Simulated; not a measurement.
# BaN2 (C2/c): reference runs

How does BaN2 come out in PBE? The cell is run as given and disturbed.

All numbers are computed with an electronic-structure code; they aren't measurements. Logs are shortened: lines on timing, memory, paths and dates and some standing lists are left out, and cuts for length are marked.

## 1. The structure

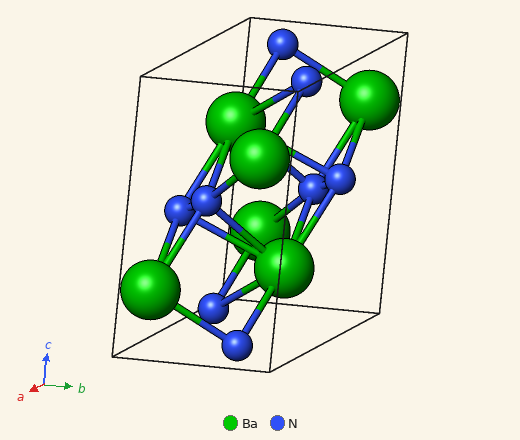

The structure, seen slightly off an axis (barium green, nitrogen blue).

## 2. Single point, PBE

Input file input.yaml:

```yaml
crystal:
  lattice:
    - [3.5856, -2.1973, 0.0]
    - [3.5856, 2.1973, 0.0]
    - [-1.8562701881, 0.0, 6.9940582946]
  atoms:
    - { symbol: Ba, position: [0.1984, 0.8016, 0.75] }
    - { symbol: Ba, position: [0.8016, 0.1984, 0.25] }
    - { symbol: "N", position: [0.434, 0.148, 0.532] }
    - { symbol: "N", position: [0.852, 0.566, 0.968] }
    - { symbol: "N", position: [0.566, 0.852, 0.468] }
    - { symbol: "N", position: [0.148, 0.434, 0.032] }
hamiltonian:
  xc: pbe
  pseudopotentials: { kind: paw }
kpoints:
  mp_grid: { grid: [7, 7, 4] }
scf:
  occupations: { method: fermi_dirac, width: 0.05 }
output:
  forces: true
  stress: true
  eigenvalues: true
```

Potentials or basis: built-in PAW.

On the command line:

```bash
dft run input.yaml --threads 2 --pin off --max-ram 5120MiB --backend cpu --events-out ev --progress --plain --runs-dir out
```

Log:

```text
Warning: RAYON_NUM_THREADS=2 ignored (pool sized by the plan → 2); use --threads N
Engine: dft, aarch64-unknown-linux-gnu
Pseudopotentials: kind: paw
Pseudopotential: Ba, paw, valence charge 10, recommended cutoff 420 eV (normal), Ba.paw
Pseudopotential: N, paw, valence charge 5, recommended cutoff 420 eV (normal), N.paw
Functional definition: PBE
  parameter kappa = 0.804
  parameter beta = 0.06672455060314922
  exchange = pbe_x(kappa = kappa, mu = beta*pi^2/3)
  correlation = pbe_c(beta = beta)
Crystal: 6 atoms, lattice volume = 110.207 Å³
Basis set: ecut = 420 eV, 2149 PW (Γ), exchange–correlation on 60×60×100 points (8 copies of the dense FFT grid, shifted against one another)
Bands: 26, of which v1, the nominal top of the filled ones, is band 20 counted from 1 (19 counted from 0)
Symmetry: 4 space group operations
Space group: C2/c (ITA 15), of the structure as read, at distance tolerance 4.8e-5 Å
k-points: 60 of 196
Non-local potential: Ba, projectors of the file, l = 0: 3, l = 1: 2, l = 2: 2, l = 3: 2
Non-local potential: N, projectors of the file, l = 0: 2, l = 1: 2, l = 2: 1
PAW form: soft (Blöchl's): semilocal exchange-correlation on the pseudo side does not see the compensation charge
PAW one-centre angular grid: Ba, 194 points (default); XC on 64 Gauss nodes
PAW one-centre angular grid: N, 110 points (default); XC on 64 Gauss nodes
Initial density: superposition of atomic densities (neutral atoms: chi_scale 0, normalization atom), corrected by the library's trained network
Initial wavefunctions: pseudopotential atomic-orbital guess
Functional: x = pbe(κ = 0.804, μ = 0.2195149727645171), c = pbe(β = 0.06672455060314922)
SCF iter   1: F=—  HF=-13437.657507 eV  |F-HF|=—  |Δ(HF+E_count)|=         —  Δρ=5.77e-3  dr2=2.49e-2  ethr=1.77e-3  ⟨swp⟩=7.9  Hψ=9082  notcnv=0
preconditioner: auto → Kerker (q_TF=auto, 2.304 Å⁻¹)  [metal: Δε(μ)=0.026 eV  Ē_g=11.500 eV  σ=0.050 eV  W_gap=0.13  n_scr=28 (ndim 8)  ℏωp=20.0 eV  f_vac=0.000  D(μ)=2.68/eV (n_scr^D=20)]
SCF iter   2: F=—  HF=-13437.665043 eV  |F-HF|=—  |Δ(HF+E_count)|=   7.54e-3  Δρ=3.21e-3  dr2=1.04e-2  ethr=6.21e-5  ⟨swp⟩=1.1  Hψ=2053  notcnv=0
SCF iter   3: F=—  HF=-13437.666691 eV  |F-HF|=—  |Δ(HF+E_count)|=   1.65e-3  Δρ=7.10e-4  dr2=5.82e-4  ethr=2.59e-5  ⟨swp⟩=2.9  Hψ=2776  notcnv=0
SCF iter   4: F=—  HF=-13437.666865 eV  |F-HF|=—  |Δ(HF+E_count)|=   1.74e-4  Δρ=2.85e-4  dr2=8.07e-5  ethr=1.45e-6  ⟨swp⟩=2.2  Hψ=2282  notcnv=0
SCF iter   5: F=—  HF=-13437.666804 eV  |F-HF|=—  |Δ(HF+E_count)|=   6.11e-5  Δρ=7.61e-5  dr2=7.51e-6  ethr=2.02e-7  ⟨swp⟩=2.2  Hψ=2139  notcnv=0
SCF iter   6: F=—  HF=-13437.666807 eV  |F-HF|=—  |Δ(HF+E_count)|=   3.33e-6  Δρ=2.08e-5  dr2=5.79e-7  ethr=1.88e-8  ⟨swp⟩=2.1  Hψ=2526  notcnv=0
SCF iter   7: F=-13437.666807 eV  HF=-13437.666807 eV  |F-HF|=1.22e-8  |Δ(HF+E_count)|=   3.72e-7  Δρ=4.56e-6  dr2=2.92e-8  ethr=2.50e-10  ⟨swp⟩=6.8  Hψ=7714  notcnv=0
SCF 1 converged in 7 iterations: F = -13437.666807 eV  dr2 = 2.92e-8
SCF converged after 7 iterations
Free energy (F): -13437.666807 eV
Harris-Foulkes:  -13437.666807 eV  (|F-HF|=1.22e-8)
Internal energy: -13437.643847 eV  (E = F + TS)
E sigma→0 (E₀):  -13437.655327 eV
Entropy (-TS):   -0.022961 eV (-3.827 meV/atom)
Fermi energy:    9.905257 eV
--- Per-component energies (eV) ---
  E_band       = -107.172543
  E_kinetic    = 864.260773
  E_local      = -1559.761413  (includes V_loc(G=0)·N_el)
  E_nonlocal   = 303.722806
  E_hartree    = 505.030263
  E_xc         = -575.827264
  E_vxc        = -575.703337  (∫ρ·V_xc dr)
  E_paw        = -10962.219756  (= ΣΔE_a)
  E_vpaw       = -149.750705  (= ΣTr[D̂ρ^β])
  E_aug_tail   = 0.000368  (compensation charges beyond the density's cutoff)
  E_ewald      = -2012.849623
  E_smearing   = -0.022961  (= −TS)
  E_closure    = -0.000000  (closes the sum)
  Σ components = -13437.666807   (vs F -13437.666807, Δ=0.00e0)
--- Forces (eV/Å), atoms counted from 1 ---
  atom   1  Ba     0.00000000    -0.24911832     0.00000000
  atom   2  Ba     0.00000000     0.24911832     0.00000000
  atom   3  N      2.89046240     5.60022149     3.28123427
  atom   4  N     -2.89046240     5.60022149    -3.28123427
  atom   5  N     -2.89046240    -5.60022149    -3.28123427
  atom   6  N      2.89046240    -5.60022149     3.28123427
  max |Σ_I F_I| component: 8.88e-16 eV/Å
--- Stress (GPa, compression-positive) ---
        5.497329       0.000000       3.033689
        0.000000      15.314810       0.000000
        3.033691       0.000000       4.374146
  P = ⅓ Tr σ = 8.3954 GPa (83.954 kbar)
--- Band table (eV; the first three rows and the last of 60) ---
  k-point 0: bands = ["-18.3310", "-18.1689", "-13.9512", "-13.7784", "-3.9362", "-3.4063", "-3.3719", "-3.3482", "-3.3176", "-3.2699", "-0.4827", "-0.3276", "1.6768", "1.9093", "2.1742", "2.4505", "2.5166", "3.3594", "9.0758", "9.1538", "9.7528", "10.3143", "11.5985", "12.3946", "12.6314", "13.3500"]
  k-point 1: bands = ["-18.3082", "-18.1936", "-13.9248", "-13.8026", "-3.8573", "-3.4628", "-3.3909", "-3.3698", "-3.3174", "-3.2676", "-0.4491", "-0.3379", "1.7238", "1.9181", "1.9393", "2.3562", "2.8216", "3.3366", "9.2068", "9.2621", "9.6942", "10.0203", "11.6126", "11.9751", "12.5641", "13.0994"]
  k-point 2: bands = ["-18.2519", "-18.2519", "-13.8626", "-13.8626", "-3.6600", "-3.6600", "-3.3981", "-3.3981", "-3.2826", "-3.2826", "-0.3817", "-0.3817", "1.7703", "1.7703", "2.1055", "2.1055", "3.1761", "3.1761", "9.4667", "9.4667", "9.5985", "9.5985", "11.5687", "11.5687", "12.8509", "12.8509"]
  k-point 59: bands = ["-18.1453", "-18.1453", "-13.9188", "-13.9188", "-4.0249", "-4.0249", "-3.9282", "-3.9282", "-3.5286", "-3.5286", "-0.2662", "-0.2662", "2.1588", "2.1588", "2.2556", "2.2556", "3.3584", "3.3584", "8.8797", "8.8797", "10.5239", "10.5239", "13.0937", "13.0937", "13.8590", "13.8590"]
```

It took 4.4 s on 2 threads of Arm Neoverse V2, shared host; peak memory 0.43 GiB.

Results:

* Free energy: -13437.6668 eV
* Pressure: 8.4 GPa
* Largest force: 7.105 eV/Å
* Band gap on the k mesh: none (metal or under the smearing width)

Forces in eV/Å, atoms in the order of the input:
```
Ba   0.000 -0.249  0.000
Ba   0.000  0.249  0.000
N    2.890  5.600  3.281
N   -2.890  5.600 -3.281
N   -2.890 -5.600 -3.281
N    2.890 -5.600  3.281
```

Stress tensor (GPa, compression positive):
```
 5.50  0.00  3.03
 0.00 15.31  0.00
 3.03  0.00  4.37
```

Levels at points of the mesh, in eV from the Fermi level:
| k point | band 18 | band 19 | band 20 | band 21 | band 22 | band 23 |
| --- | --- | --- | --- | --- | --- | --- |
| (0.00, 0.00, 0.00) | -6.55 | -0.83 | -0.75 | -0.15 | 0.41 | 1.69 |
| (0.00, 0.00, -0.50) | -6.73 | -0.44 | -0.44 | -0.31 | -0.31 | 1.66 |

Caveat: the pressure holds a Pulay correction of +0.3 GPa for the finite cutoff.

## 3. Single point, PBE (atoms moved at random, drawn with an rms of 0.05 Å)

Input file input.yaml:

```yaml
crystal:
  lattice:
    - [3.5856, -2.1973, 0.0]
    - [3.5856, 2.1973, 0.0]
    - [-1.8562701881, 0.0, 6.9940582946]
  atoms:
    - { symbol: Ba, position: [0.196883, 0.792424, 0.755242] }
    - { symbol: Ba, position: [0.795391, 0.204304, 0.249357] }
    - { symbol: "N", position: [0.435546, 0.158195, 0.533432] }
    - { symbol: "N", position: [0.849952, 0.570111, 0.97025] }
    - { symbol: "N", position: [0.565307, 0.848052, 0.46521] }
    - { symbol: "N", position: [0.144331, 0.44988, 0.036163] }
hamiltonian:
  xc: pbe
  pseudopotentials: { kind: paw }
kpoints:
  mp_grid: { grid: [7, 7, 4] }
scf:
  occupations: { method: fermi_dirac, width: 0.05 }
output:
  forces: true
  stress: true
  eigenvalues: true
```

Potentials or basis: built-in PAW.

On the command line:

```bash
dft run input.yaml --threads 2 --pin off --max-ram 5120MiB --backend cpu --events-out ev --progress --plain --runs-dir out
```

Log:

```text
Warning: RAYON_NUM_THREADS=2 ignored (pool sized by the plan → 2); use --threads N
[... 9 set-up lines as earlier in the session ...]
Crystal: 6 atoms, lattice volume = 110.207 Å³
Basis set: ecut = 420 eV, 2149 PW (Γ), exchange–correlation on 60×60×100 points (8 copies of the dense FFT grid, shifted against one another)
Bands: 26, of which v1, the nominal top of the filled ones, is band 20 counted from 1 (19 counted from 0)
Symmetry: 1 space group operations
Space group: P1 (ITA 1), of the structure as read, at distance tolerance 4.8e-5 Å
k-points: 99 of 196 (time reversal used)
[... 8 set-up lines as earlier in the session ...]
SCF iter   1: F=—  HF=-13437.876138 eV  |F-HF|=—  |Δ(HF+E_count)|=         —  Δρ=6.44e-3  dr2=3.48e-2  ethr=1.77e-3  ⟨swp⟩=8.0  Hψ=15072  notcnv=0
preconditioner: auto → Kerker (q_TF=auto, 2.304 Å⁻¹)  [metal: Δε(μ)=0.001 eV  Ē_g=11.407 eV  σ=0.050 eV  W_gap=0.00  n_scr=28 (ndim 8)  ℏωp=20.0 eV  f_vac=0.000  D(μ)=2.71/eV (n_scr^D=20)]
SCF iter   2: F=—  HF=-13437.880546 eV  |F-HF|=—  |Δ(HF+E_count)|=   4.41e-3  Δρ=3.47e-3  dr2=1.31e-2  ethr=8.70e-5  ⟨swp⟩=1.1  Hψ=3386  notcnv=0
SCF iter   3: F=—  HF=-13437.881229 eV  |F-HF|=—  |Δ(HF+E_count)|=   6.83e-4  Δρ=7.66e-4  dr2=8.00e-4  ethr=3.28e-5  ⟨swp⟩=2.7  Hψ=4557  notcnv=0
SCF iter   4: F=—  HF=-13437.881402 eV  |F-HF|=—  |Δ(HF+E_count)|=   1.73e-4  Δρ=2.56e-4  dr2=8.50e-5  ethr=2.00e-6  ⟨swp⟩=3.0  Hψ=4214  notcnv=0
SCF iter   5: F=—  HF=-13437.881391 eV  |F-HF|=—  |Δ(HF+E_count)|=   1.12e-5  Δρ=6.79e-5  dr2=7.56e-6  ethr=2.13e-7  ⟨swp⟩=2.9  Hψ=4416  notcnv=0
SCF iter   6: F=—  HF=-13437.881394 eV  |F-HF|=—  |Δ(HF+E_count)|=   3.52e-6  Δρ=2.14e-5  dr2=7.42e-7  ethr=1.89e-8  ⟨swp⟩=2.9  Hψ=4465  notcnv=0
SCF iter   7: F=-13437.881395 eV  HF=-13437.881395 eV  |F-HF|=5.60e-10  |Δ(HF+E_count)|=   4.11e-7  Δρ=5.45e-6  dr2=5.46e-8  ethr=2.50e-10  ⟨swp⟩=7.1  Hψ=12783  notcnv=0
SCF 1 converged in 7 iterations: F = -13437.881395 eV  dr2 = 5.46e-8
SCF converged after 7 iterations
Free energy (F): -13437.881395 eV
Harris-Foulkes:  -13437.881395 eV  (|F-HF|=5.60e-10)
Internal energy: -13437.857963 eV  (E = F + TS)
E sigma→0 (E₀):  -13437.869679 eV
Entropy (-TS):   -0.023432 eV (-3.905 meV/atom)
Fermi energy:    9.774308 eV
--- Per-component energies (eV) ---
  E_band       = -103.873311
  E_kinetic    = 861.904086
  E_local      = -1541.303856  (includes V_loc(G=0)·N_el)
  E_nonlocal   = 302.731607
  E_hartree    = 498.621520
  E_xc         = -575.695292
  E_vxc        = -575.521521  (∫ρ·V_xc dr)
  E_paw        = -10961.519286  (= ΣΔE_a)
  E_vpaw       = -148.924422  (= ΣTr[D̂ρ^β])
  E_aug_tail   = 0.000372  (compensation charges beyond the density's cutoff)
  E_ewald      = -2022.597115
  E_smearing   = -0.023432  (= −TS)
  E_closure    = 0.000000  (closes the sum)
  Σ components = -13437.881395   (vs F -13437.881395, Δ=0.00e0)
--- Forces (eV/Å), atoms counted from 1 ---
  atom   1  Ba     0.31642503    -0.04746081    -0.35442196
  atom   2  Ba     0.06122274     0.13124495     0.28248088
  atom   3  N      0.73239034     1.55998950     1.43039992
  atom   4  N     -3.29168386     5.75442836    -3.47929574
  atom   5  N     -0.89155808    -1.55900079    -1.32574077
  atom   6  N      3.07319038    -5.83921408     3.44657218
  max |Σ_I F_I| component: 1.34e-5 eV/Å
--- Stress (GPa, compression-positive) ---
        4.529148      -2.519610       2.371159
       -2.519609      10.358343      -2.526124
        2.371162      -2.526124       3.721491
  P = ⅓ Tr σ = 6.2030 GPa (62.030 kbar)
--- Band table (eV; the first three rows and the last of 99) ---
  k-point 0: bands = ["-18.3259", "-18.1617", "-14.0845", "-12.7824", "-3.9110", "-3.4082", "-3.3981", "-3.3624", "-3.3193", "-3.2623", "-0.5541", "-0.3927", "1.7246", "1.8683", "2.5221", "2.6966", "2.9358", "3.4739", "8.9661", "9.0278", "9.5597", "10.1990", "11.6683", "12.3957", "12.6872", "13.3067"]
  k-point 1: bands = ["-18.3054", "-18.1839", "-14.0805", "-12.7843", "-3.8387", "-3.4564", "-3.4103", "-3.3810", "-3.3227", "-3.2666", "-0.5311", "-0.3950", "1.6938", "1.8847", "2.3275", "2.8256", "3.0268", "3.4753", "9.0820", "9.1410", "9.5051", "9.9262", "11.6388", "12.0247", "12.5646", "13.0661"]
  k-point 2: bands = ["-18.2711", "-18.2199", "-14.0765", "-12.7863", "-3.6959", "-3.5997", "-3.4187", "-3.3948", "-3.3047", "-3.2765", "-0.5038", "-0.4011", "1.6410", "1.9444", "2.2223", "2.7587", "3.2586", "3.4210", "9.2973", "9.3230", "9.4241", "9.5599", "11.5579", "11.6276", "12.8037", "12.8824"]
  k-point 98: bands = ["-18.1858", "-18.1307", "-14.1164", "-12.8298", "-4.4115", "-3.9214", "-3.8673", "-3.6311", "-3.5481", "-3.4561", "-0.3652", "-0.0948", "1.9365", "2.0097", "2.7420", "2.8410", "3.2491", "3.7230", "8.5223", "9.7994", "10.3998", "11.0355", "11.9620", "12.7894", "13.6314", "14.0977"]
```

It took 12 s on 2 threads of Arm Neoverse V2, shared host; peak memory 0.48 GiB.

Results:

- Free energy: -13437.8814 eV
- Pressure: 6.2 GPa
- Largest force: 7.487 eV/Å
- Band gap on the k mesh: none (metal or under the smearing width)

Forces in eV/Å, atoms in the order of the input:
```
Ba   0.316 -0.047 -0.354
Ba   0.061  0.131  0.282
N    0.732  1.560  1.430
N   -3.292  5.754 -3.479
N   -0.892 -1.559 -1.326
N    3.073 -5.839  3.447
```

Stress tensor (GPa, compression positive):
```
 4.53 -2.52  2.37
-2.52 10.36 -2.53
 2.37 -2.53  3.72
```

Levels at points of the mesh, in eV from the Fermi level:
```tsv
k point	band 17	band 18	band 19	band 20	band 21	band 22	band 23	band 24
(0.00, 0.00, 0.00)	-6.84	-6.30	-0.81	-0.75	-0.21	0.42	1.89	2.62
(0.00, 0.00, -0.50)	-6.52	-6.35	-0.48	-0.45	-0.35	-0.21	1.78	1.85
```

Caveat: the pressure holds a Pulay correction of +0.3 GPa for the finite cutoff. Spin-orbit coupling is left out, which matters for the levels of Ba.
